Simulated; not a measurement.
## Mending a single-point calculation on Zr

System: Zr (Fm-3m, 1 atom in the cell).
Method of run 1: DFT, PBE, all-electron LAPW, scalar-relativistic.

The structure derives from an entry of the Crystallography Open Database. Text and figures count atoms from 1; the logs count them from 0 in places.

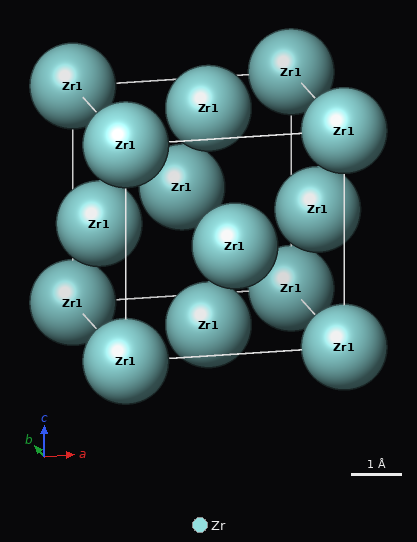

Figure 1. The input geometry (spheres-only view of the cell 4 times as large as that of the calculation, set on its symmetry axes, seen slightly off an axis; atoms are numbered from 1 in the order of the input).

Input file, run 1:
```yaml
crystal:
  lattice:
    - [0.0, 2.255, 2.255]
    - [2.255, 0.0, 2.255]
    - [2.255, 2.255, 0.0]
  atoms:
    - { symbol: Zr, position: [0.0, 0.0, 0.0] }
kpoints:
  mp_grid: { grid: [13, 13, 13] }
scf:
  occupations: { method: fermi_dirac, width: 0.05 }
hamiltonian:
  xc: pbe
  pseudopotentials:
    kind: all_electron
    lapw: { basis_error: 0.0005, muffin_tin_radii: { Zr: 1.786 } }
output:
  forces: true
  stress: true
  eigenvalues: true
```

Hardware: 1 CPU thread, shared host.

Output (run 1):
```
Error: `kind: all_electron` solves this crystal on LAPW (the input types lapw, or this build lists no dataset of some species for it), and no LAPW basis is found for it: the given muffin-tin radii of Zr and Zr, or the smallest supported ones, add up to 3.572 Å, and 3.189 Å are free between these atoms; give smaller radii, or leave one out; where each species has a listed dataset, leave lapw and dirac_shells out and run without spin–orbit coupling, or set another kind (and leave the keys of all_electron out)
```

Question: What went wrong, and how is the input to be mended?

Answer: The program refused the input: “`kind: all_electron` solves this crystal on LAPW (the input types lapw, or this build lists no dataset of some species for it), and no LAPW basis is found for it: the given muffin-tin radii of Zr and Zr, or the smallest supported ones, add up to 3.572 Å, and 3.189 Å are free between these atoms; give smaller radii, or leave one out …”

A run of the same system that converges differs from this input as follows (lines with − go, lines with + come):
```diff
-    lapw: { basis_error: 0.0005, muffin_tin_radii: { Zr: 1.786 } }
+    lapw: { basis_error: 0.0005, muffin_tin_radii: { Zr: 0.957 } }
```

Output, shortened to warnings, some set-up lines, iterations and results (run 2):
```
Basis set: ecut = 533.7391419690136 eV, 645 PW (Γ), exchange–correlation at level 2
Symmetry: 48 space group operations
k-points: 84 of 2197
Initial density: superposition of atomic densities (chi_scale 0.1, normalization cell)
[...]
SCF iter   1: F=—  HF=-97927.145667 eV  |F-HF|=—  |Δ(HF+E_count)|=         —  Δρ=2.48e-2  dr2=1.78e-1  ethr=5.92e-4  ⟨swp⟩=2.0  Hψ=10113  notcnv=0
SCF iter   2: F=—  HF=-97927.095300 eV  |F-HF|=—  |Δ(HF+E_count)|=   5.04e-2  Δρ=1.58e-2  dr2=7.15e-2  ethr=5.92e-4  ⟨swp⟩=2.0  Hψ=4620  notcnv=0
SCF iter   3: F=—  HF=-97927.077267 eV  |F-HF|=—  |Δ(HF+E_count)|=   1.80e-2  Δρ=5.58e-3  dr2=9.11e-3  ethr=2.38e-4  ⟨swp⟩=2.0  Hψ=4619  notcnv=0
SCF iter   4: F=—  HF=-97927.075902 eV  |F-HF|=—  |Δ(HF+E_count)|=   1.37e-3  Δρ=5.25e-4  dr2=2.62e-5  ethr=8.75e-8  ⟨swp⟩=2.8  Hψ=7929  notcnv=0
SCF iter   5: F=—  HF=-97927.075627 eV  |F-HF|=—  |Δ(HF+E_count)|=   2.76e-4  Δρ=1.65e-4  dr2=2.89e-6  ethr=8.75e-8  ⟨swp⟩=3.0  Hψ=4432  notcnv=0
SCF iter   6: F=—  HF=-97927.075627 eV  |F-HF|=—  |Δ(HF+E_count)|=   5.01e-7  Δρ=4.46e-5  dr2=3.85e-7  ethr=9.62e-9  ⟨swp⟩=2.0  Hψ=4305  notcnv=0
SCF iter   7: F=-97927.075627 eV  HF=-97927.075627 eV  |F-HF|=4.85e-9  |Δ(HF+E_count)|=   1.93e-8  Δρ=9.18e-6  dr2=1.94e-8  ethr=1.28e-9  ⟨swp⟩=2.2  Hψ=4318  notcnv=0
SCF 1 converged in 7 iterations: F = -97927.075627 eV  dr2 = 1.94e-8
SCF converged after 7 iterations
Free energy (F): -97927.075627 eV
Harris-Foulkes:  -97927.075627 eV  (|F-HF|=4.85e-9)
Internal energy: -97927.061468 eV  (E = F + TS)
E sigma→0 (E₀):  -97927.068548 eV
Entropy (-TS):   -0.014159 eV (-14.159 meV/atom)
Fermi energy:    15.929962 eV
--- Per-component energies (eV) ---
  E_band       = -4136.343453
  E_kinetic    = 101149.896448
  E_xc         = -3111.074498
  E_electrostatic = -195965.883419  (all electrons and nuclei)
  E_smearing   = -0.014159  (= −TS)
  E_closure    = 0.000000  (closes the sum)
  E_atoms      = -97919.811540  (free atoms, spherical and without spin; not in F)
  Σ components = -97927.075627   (vs F -97927.075627, Δ=0.00e0)
  Basis errors (estimates in eV, not in F): energy 2.6e-4 per atom: plane waves 2.5e-4 (1.4e-4 summed), levels above the bands 7.9e-75, relativity 2.1e-7, radial functions 1.1e-5, core shells 7.1e-13; eigenvalues (radial functions only) 2.0e-6; not estimated: angular momenta, meshes, grids; target …
--- Forces (eV/Å), atoms counted from 1 ---
  atom   1  Zr     0.00000000    -0.00000000     0.00000000
  max |Σ_I F_I| component: 2.50e-30 eV/Å
--- Stress (GPa, compression-positive) ---
        1.198031      -0.000000       0.000000
       -0.000000       1.198031       0.000000
        0.000000       0.000000       1.198031
  P = ⅓ Tr σ = 1.1980 GPa (11.980 kbar)
```

The two runs side by side:

| quantity | run 1 | run 2 |
| --- | --- | --- |
| outcome | refused | converged |
| free energy per atom (eV) | – | −97927.0756 |
| pressure (GPa) | – | 1.20 |
| volume per atom (Å³) | – | 22.93 |
| largest force (eV/Å) | – | 0.000 |
| SCF iterations | – | 7 |
| irreducible k-points | – | 84 |
| plane waves at Γ | – | 645 |
